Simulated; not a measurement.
Nudged elastic band of C (part 3 of 3)

The same run, continued: C (defect cell, 15 atoms in the cell); DFT PBE, scalar-relativistic, plane waves, PAW, no spin polarisation; cutoff 420 eV, 4×4×4 k-mesh, Gaussian smearing of 0.05 eV. The structure derives from an entry of the Crystallography Open Database. It belongs to a series of runs on one base structure; here: band between the two ends.

Geometry of the input (Å; fractional positions):
```
-3.5715  -3.5715  0.0000
0.0000  -3.5715  3.5715
-3.5715  0.0000  3.5715
C  0.2507  0.2493  0.2493
C  0.7493  0.7507  0.2493
C  0.2507  0.7507  0.2493
C  0.7493  0.2493  0.7507
C  0.2507  0.2493  0.7507
C  0.7493  0.7507  0.7507
C  0.2500  0.7500  0.7500
C  0.3486  0.3838  0.3838
C  0.8838  0.3838  0.3838
C  0.3747  0.8747  0.3758
C  0.8838  0.8486  0.3838
C  0.3747  0.3758  0.8747
C  0.8838  0.3838  0.8486
C  0.3747  0.8747  0.8747
C  0.8758  0.8747  0.8747
```

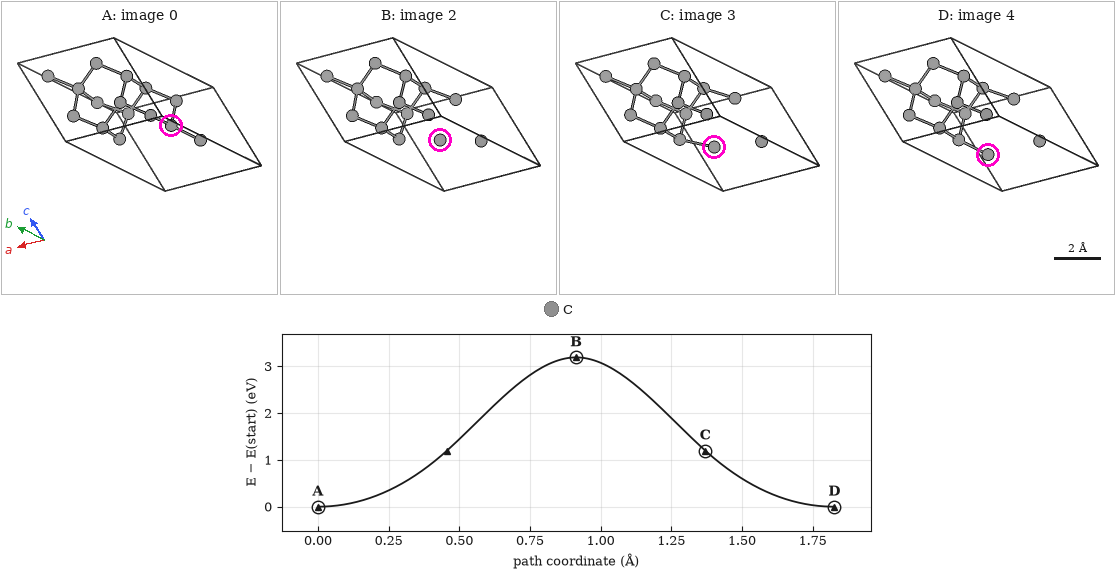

**Figure 1.** Images of the last band (counted from 0; ball-and-stick, reduced simulation cell, seen at an oblique angle), with the moving atom and its periodic copies ringed, above the energy along the path; the line is a cubic interpolation that uses the forces. The highest image is number 2, 3.191 eV above the start and 3.191 eV above the end (the climbing image); start and end have the same energy. The path is 1.83 Å long, and C8 moves most (1.76 Å). The band converged in 4 iterations.

```
SCF converged after 6 iterations
Free energy (F): -3753.693948 eV
Harris-Foulkes:  -3753.693948 eV  (|F-HF|=9.09e-13)
Internal energy: -3753.691143 eV  (E = F + TS)
E sigma→0 (E₀):  -3753.692545 eV
Entropy (-TS):   -0.002805 eV (-0.187 meV/atom)
Fermi energy:    12.703086 eV
--- Per-component energies (eV) ---
  E_band       = 208.679961
  E_kinetic    = 1354.085276
  E_local      = -1010.887184  (includes V_loc(G=0)·N_el)
  E_nonlocal   = 401.107104
  E_hartree    = 228.399208
  E_xc         = -722.537629
  E_vxc        = -896.295534  (∫ρ·V_xc dr)
  E_paw        = -1485.333129  (= ΣΔE_a)
  E_vpaw       = -96.128238  (= ΣTr[D̂ρ^β])
  E_aug_tail   = 0.000114  (compensation charges beyond the density's cutoff)
  E_ewald      = -2518.524903
  E_smearing   = -0.002805  (= −TS)
  E_closure    = -0.000000  (closes the sum)
  Σ components = -3753.693948   (vs F -3753.693948, Δ=0.00e0)
--- Forces (eV/Å), atoms counted from 1 ---
  atom   1  C      0.00283865     0.00283911     0.00445865
  atom   2  C      0.00167563     0.00782183     0.00782137
  atom   3  C      0.00283887     0.00445879     0.00283904
  atom   4  C      0.00782156     0.00167531     0.00782156
  atom   5  C      0.00445917     0.00283911     0.00283883
  atom   6  C      0.00782123     0.00782166     0.00167540
  atom   7  C     -0.00963738    -0.00963756    -0.00963754
  atom   8  C      0.00000038    -0.00000076     0.00000056
  atom   9  C     -0.00283893    -0.00283881    -0.00446007
  atom  10  C     -0.00167438    -0.00782164    -0.00782182
  atom  11  C     -0.00283879    -0.00445994    -0.00283881
  atom  12  C     -0.00782154    -0.00167444    -0.00782174
  atom  13  C     -0.00446057    -0.00283880    -0.00283895
  atom  14  C     -0.00782170    -0.00782165    -0.00167425
  atom  15  C      0.00963784     0.00963781     0.00963780
  max |Σ_I F_I| component: 4.39e-8 eV/Å
--- Band table (eV; the first three rows and the last of 36) ---
  k-point 0: bands = ["-8.8450", "-3.5324", "-3.5324", "-3.5065", "-2.3128", "-1.3303", "-1.1215", "-1.1215", "-1.0191", "-0.0996", "-0.0996", "0.1017", "0.1017", "1.8939", "4.4064", "5.7713", "6.0902", "6.0902", "6.4271", "6.8516", "6.8516", "8.8316", "8.8316", "9.2350", "10.5081", "10.5081", "10.9220", "11.1014", "11.1014", "15.4781", "15.5151", "15.7186", "15.7186", "16.0932", "16.0932", "17.8130", "17.8130", "17.9793", "17.9793", "18.1271", "19.1103", "19.3005", "19.3005", "19.3107", "20.6145"]
  k-point 1: bands = ["-8.4433", "-5.2138", "-3.5008", "-3.4953", "-2.9935", "-2.1515", "-1.2889", "-1.0865", "-0.1506", "0.2830", "0.5717", "1.4454", "1.8807", "3.1262", "4.8632", "4.9784", "5.3602", "6.1639", "6.4464", "6.6061", "6.7978", "7.7473", "8.3639", "8.7322", "8.9341", "9.9645", "10.0634", "10.6437", "10.7842", "12.9076", "15.6037", "15.7210", "15.8749", "16.0996", "17.5119", "18.3881", "18.5223", "18.6555", "19.0959", "19.3620", "19.4831", "19.7663", "20.2915", "20.3509", "20.6466"]
  k-point 2: bands = ["-7.5469", "-6.7968", "-3.6113", "-3.2766", "-3.1945", "-3.0453", "-1.4873", "-1.4207", "1.0994", "1.4307", "1.7269", "2.3348", "2.5151", "3.6702", "5.2354", "5.2400", "5.3151", "5.3254", "6.0960", "6.6148", "7.0518", "7.1131", "7.2831", "7.9285", "8.3212", "9.1737", "9.6350", "9.9755", "10.3032", "10.5313", "15.3760", "15.8521", "16.0962", "16.3867", "17.9042", "18.2600", "18.3033", "19.5314", "19.7923", "19.9117", "20.2443", "20.5188", "20.7860", "21.7104", "22.4992"]
  k-point 35: bands = ["-7.5469", "-6.7968", "-3.6113", "-3.2766", "-3.1945", "-3.0453", "-1.4873", "-1.4207", "1.0994", "1.4307", "1.7269", "2.3348", "2.5151", "3.6702", "5.2354", "5.2400", "5.3151", "5.3254", "6.0960", "6.6148", "7.0518", "7.1131", "7.2831", "7.9285", "8.3212", "9.1737", "9.6350", "9.9755", "10.3032", "10.5313", "15.3760", "15.8521", "16.0962", "16.3867", "17.9042", "18.2600", "18.3033", "19.5314", "19.7923", "19.9117", "20.2443", "20.5188", "20.7860", "21.7104", "22.4992"]
this run last wrote the band of iteration 4 to [file]
--- NEB band (5 images, 4 band iterations, 88 SCF iterations) ---
  forward barrier  = 3.191160 eV
  backward barrier = 3.191160 eV
  lagrangian_above_aufbau_ev (what the smearing adds, to first order; not taken off the barriers): saddle image -0.002745 eV, end points -0.002038 and -0.002038 eV
  climbing image's point = of an order that was not read
  energies are F+E_penalty+E_count in eV, relative to image 0
  image     s (Å)  Δ vs image 0  max|band force component| (eV/Å)
      0    0.0000      0.000000                                 —
      1    0.4567      1.199508                          3.870e-2
  *   2    0.9134      3.191160                          9.638e-3
      3    1.3701      1.199509                          3.870e-2
      4    1.8268     -0.000000                                 —
  climbing-image geometry (image 2):
  cell:  # Å, volume = 91.1114 Å³
    - [-3.571475064, -3.571475064, 0.0]
    - [0.0, -3.571475064, 3.571475064]
    - [-3.571475064, 0.0, 3.571475064]
  atoms:
    - { symbol: C, position: [0.2453447857720915, 0.24177183610613195, 0.24177183421649806] }
    - { symbol: C, position: [0.750039072039193, 0.7498044996172276, 0.2503519351494089] }
    - { symbol: C, position: [0.24534480439309325, 0.7711115260087715, 0.24177183461733565] }
    - { symbol: C, position: [0.7500390672865159, 0.2503519374022155, 0.749804497433057] }
    - { symbol: C, position: [0.24534478841164198, 0.24177183417614634, 0.7711115449815995] }
    - { symbol: C, position: [0.7500390708860822, 0.7498045006641278, 0.7498044937586006] }
    - { symbol: C, position: [0.24872421966288027, 0.7504252617094145, 0.7504252599491967] }
    - { symbol: C, position: [0.5625000033771481, 0.31250000143739176, 0.31249999668808826] }
    - { symbol: C, position: [0.8796551984107084, 0.3832281702812786, 0.3832281690655262] }
    - { symbol: C, position: [0.3749609311086425, 0.8751955031958205, 0.3746480675444888] }
    - { symbol: C, position: [0.8796552160933021, 0.8538884444706285, 0.38322816973472573] }
    - { symbol: C, position: [0.37496092771177114, 0.37464806970178777, 0.8751955023049978] }
    - { symbol: C, position: [0.8796551986353991, 0.383228172463954, 0.8538884578259657] }
    - { symbol: C, position: [0.3749609321950864, 0.8751955019902357, 0.8751954985211207] }
    - { symbol: C, position: [0.8762757839664436, 0.8745747407248671, 0.8745747381593912] }
```

The last band as extended XYZ (Å, eV, eV/Å)
```
15
Lattice="-3.5715 -3.5715 0.0000 0.0000 -3.5715 3.5715 -3.5715 0.0000 3.5715" Properties=species:S:1:pos:R:3:forces:R:3 image=0 energy=-3756.88511
C    -1.7857   -1.7857    1.7804    0.0000   0.0000   0.0056
C    -3.5661   -5.3572    3.5715   -0.0056   0.0000   0.0000
C    -1.7857   -3.5768    3.5715    0.0000   0.0056   0.0000
C    -5.3572   -3.5661    3.5715    0.0000  -0.0056   0.0000
C    -3.5768   -1.7857    3.5715    0.0056   0.0000   0.0000
C    -5.3572   -5.3572    5.3626    0.0000   0.0000  -0.0056
C    -3.5715   -3.5715    5.3572    0.0000   0.0000   0.0000
C    -2.6158   -2.6158    2.7414   -0.0028  -0.0028  -0.0028
C    -4.5272   -4.5272    2.7414    0.0028   0.0028  -0.0028
C    -2.6805   -4.4625    4.4662   -0.0004   0.0004   0.0004
C    -4.5272   -6.1873    4.4015    0.0028  -0.0028   0.0028
C    -4.4625   -2.6805    4.4662    0.0004  -0.0004   0.0004
C    -6.1873   -4.5272    4.4015   -0.0028   0.0028   0.0028
C    -4.4625   -4.4625    6.2482    0.0004   0.0004  -0.0004
C    -6.2519   -6.2519    6.2482   -0.0004  -0.0004  -0.0004
15
Lattice="-3.5715 -3.5715 0.0000 0.0000 -3.5715 3.5715 -3.5715 0.0000 3.5715" Properties=species:S:1:pos:R:3:forces:R:3 image=1 energy=-3755.68560
C    -1.7888   -1.7888    1.7640   -0.8251  -0.8250   0.3150
C    -3.5568   -5.3464    3.5823   -0.0229  -0.0579  -0.0579
C    -1.7888   -3.5932    3.5684   -0.8251   0.3150  -0.8251
C    -5.3464   -3.5568    3.5823   -0.0579  -0.0229  -0.0579
C    -3.5932   -1.7888    3.5684    0.3150  -0.8251  -0.8251
C    -5.3464   -5.3464    5.3719   -0.0579  -0.0579  -0.0229
C    -3.5591   -3.5591    5.3696   -0.0827  -0.0827  -0.0827
C    -2.8789   -2.8789    2.4783    3.0216   3.0216   3.0216
C    -4.5533   -4.5533    2.7750   -0.7520  -0.7520   0.2913
C    -2.6670   -4.4547    4.4739   -0.0528  -0.0768  -0.0768
C    -4.5533   -6.1537    4.3754   -0.7520   0.2913  -0.7520
C    -4.4547   -2.6670    4.4739   -0.0768  -0.0528  -0.0768
C    -6.1537   -4.5533    4.3754    0.2913  -0.7520  -0.7520
C    -4.4547   -4.4547    6.2617   -0.0768  -0.0768  -0.0528
C    -6.2431   -6.2431    6.2571   -0.0462  -0.0462  -0.0462
15
Lattice="-3.5715 -3.5715 0.0000 0.0000 -3.5715 3.5715 -3.5715 0.0000 3.5715" Properties=species:S:1:pos:R:3:forces:R:3 image=2 energy=-3753.69395
C    -1.7397   -1.7397    1.7270    0.0028   0.0028   0.0045
C    -3.5729   -5.3567    3.5720    0.0017   0.0078   0.0078
C    -1.7397   -3.6302    3.6175    0.0028   0.0045   0.0028
C    -5.3567   -3.5729    3.5720    0.0078   0.0017   0.0078
C    -3.6302   -1.7397    3.6175    0.0045   0.0028   0.0028
C    -5.3567   -5.3567    5.3558    0.0078   0.0078   0.0017
C    -3.5684   -3.5684    5.3602   -0.0096  -0.0096  -0.0096
C    -3.1250   -3.1250    2.2322    0.0000   0.0000   0.0000
C    -4.5104   -4.5104    2.7374   -0.0028  -0.0028  -0.0045
C    -2.6772   -4.4649    4.4638   -0.0017  -0.0078  -0.0078
C    -4.5104   -6.1913    4.4183   -0.0028  -0.0045  -0.0028
C    -4.4649   -2.6772    4.4638   -0.0078  -0.0017  -0.0078
C    -6.1913   -4.5104    4.4183   -0.0045  -0.0028  -0.0028
C    -4.4649   -4.4649    6.2515   -0.0078  -0.0078  -0.0017
C    -6.2531   -6.2531    6.2470    0.0096   0.0096   0.0096
15
Lattice="-3.5715 -3.5715 0.0000 0.0000 -3.5715 3.5715 -3.5715 0.0000 3.5715" Properties=species:S:1:pos:R:3:forces:R:3 image=3 energy=-3755.68560
C    -1.6968   -1.6968    1.6894    0.7520   0.7520  -0.2913
C    -3.5831   -5.3668    3.5619    0.0528   0.0768   0.0768
C    -1.6968   -3.6679    3.6604    0.7520  -0.2913   0.7520
C    -5.3668   -3.5831    3.5619    0.0768   0.0528   0.0768
C    -3.6679   -1.6968    3.6604   -0.2913   0.7520   0.7520
C    -5.3668   -5.3668    5.3456    0.0768   0.0768   0.0528
C    -3.5784   -3.5784    5.3502    0.0462   0.0462   0.0462
C    -3.3712   -3.3712    1.9860   -3.0216  -3.0216  -3.0216
C    -4.4613   -4.4613    2.7004    0.8251   0.8251  -0.3150
C    -2.6933   -4.4751    4.4536    0.0229   0.0579   0.0579
C    -4.4613   -6.2283    4.4674    0.8251  -0.3150   0.8251
C    -4.4751   -2.6933    4.4536    0.0579   0.0229   0.0579
C    -6.2283   -4.4613    4.4674   -0.3150   0.8251   0.8251
C    -4.4751   -4.4751    6.2354    0.0579   0.0579   0.0229
C    -6.2625   -6.2625    6.2377    0.0827   0.0827   0.0827
15
Lattice="-3.5715 -3.5715 0.0000 0.0000 -3.5715 3.5715 -3.5715 0.0000 3.5715" Properties=species:S:1:pos:R:3:forces:R:3 image=4 energy=-3756.88511
C    -1.7229   -1.7229    1.7229   -0.0028  -0.0028   0.0028
C    -3.5696   -5.3591    3.5696    0.0004  -0.0004  -0.0004
C    -1.7229   -3.6343    3.6343   -0.0028   0.0028  -0.0028
C    -5.3591   -3.5696    3.5696   -0.0004   0.0004  -0.0004
C    -3.6343   -1.7229    3.6343    0.0028  -0.0028  -0.0028
C    -5.3591   -5.3591    5.3591   -0.0004  -0.0004   0.0004
C    -3.5696   -3.5696    5.3591    0.0004   0.0004   0.0004
C    -3.6343   -3.6343    1.7229    0.0028   0.0028   0.0028
C    -4.4643   -4.4643    2.6839    0.0000   0.0000  -0.0056
C    -2.6839   -4.4643    4.4643    0.0056   0.0000   0.0000
C    -4.4643   -6.2447    4.4643    0.0000  -0.0056   0.0000
C    -4.4643   -2.6839    4.4643    0.0000   0.0056   0.0000
C    -6.2447   -4.4643    4.4643   -0.0056   0.0000   0.0000
C    -4.4643   -4.4643    6.2447    0.0000   0.0000   0.0056
C    -6.2501   -6.2501    6.2501    0.0000   0.0000   0.0000
```

Results in brief

- outcome: converged
- highest image above the start: 3.191 eV
- highest image above the end: 3.191 eV
- electrons treated: 60
- wall time: 38 s (CPU time 1.9 min)
- peak memory: 0.81 GiB

Notes

Whether the highest image is a saddle point, and of what order, was not checked.

Hardware used: 4 threads of Intel Xeon Platinum 8488C (Sapphire Rapids). The host was shared, and the program was a development build.
